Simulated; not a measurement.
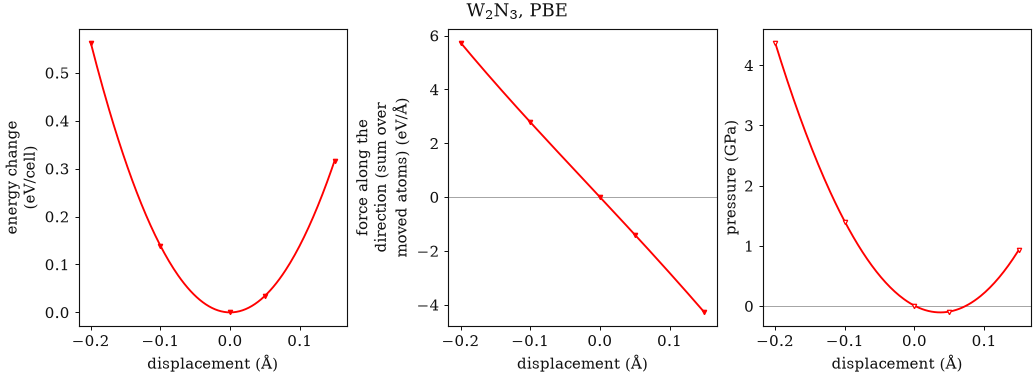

**Figure.** Energy change, force along the direction (sum over moved atoms) and pressure against displacement for W₂N₃, space group Cm (No. 8).

The energy rises on both sides of the starting structure, which is therefore the lowest of these points. The energy change is 0.5633 eV/cell at displacement −0.20 Å and 0.3169 eV/cell at 0.15 Å; the lowest computed point is at displacement 0.00 Å (0.0000 eV/cell), and no other minimum shows among the points. The force along the direction (sum over moved atoms) falls from 5.7 eV/Å at displacement −0.20 Å to −4.3 eV/Å at 0.15 Å, and changes sign near 0.00 Å. The pressure goes from 4.378 GPa at displacement −0.20 Å to 0.940 GPa at 0.15 Å, not monotonically, with a low of −0.091 GPa at 0.05 Å.

How it was computed, with an electronic-structure code: one atom of a crystal moved along a line, all else fixed, by plane-wave density functional theory with PAW datasets, free energies less that of the undisturbed cell, pressure positive in compression; scalar-relativistic. Level: PBE, no spin polarisation.

```json
{"setting": "wave cutoff", "value": "420 eV"}
{"setting": "k mesh", "value": "10×10×8"}
{"setting": "occupations", "value": "Gaussian"}
{"setting": "smearing width", "value": "0.15 eV"}
{"setting": "k shift", "value": "(0, 0, 0) (mesh steps)"}
{"setting": "start", "value": "relaxed"}
{"setting": "moved atom", "value": "4"}
{"setting": "direction", "value": "(-0.00798, 0, -1) (Cartesian unit vector)"}
```

Starting cell:
```xyz
10
Lattice="2.5106 -4.3208 0.0004 2.5106 4.3208 0.0004 -1.6898 0.0000 5.0926" Properties=species:S:1:pos:R:3 pbc="T T T"
W     1.6808    2.8652    0.0440
W    -0.0418    0.0000    5.0117
W     1.6808   -2.8652    0.0440
W     1.6699    0.0000    2.6632
N     3.2871    0.0000    3.8212
N     0.8518    1.4442    3.8083
N     0.8518   -1.4442    3.8083
N     2.4760    1.3647    1.2737
N     0.0583    0.0000    1.2845
N     2.4760   -1.3647    1.2737
```

Timing: 5 of the runs behind this (PBE single point; inputs of 10 atoms) took 73 s to 2 min of wall time each (median 75 s), on 2 threads of Arm Neoverse V1. Launch command: `dft run input.yaml --threads 2 --pin off --max-ram 5120MiB --backend cpu --events-out ev --progress --plain --runs-dir out`. The hosts were shared, so the times are rough. The program was a development build.
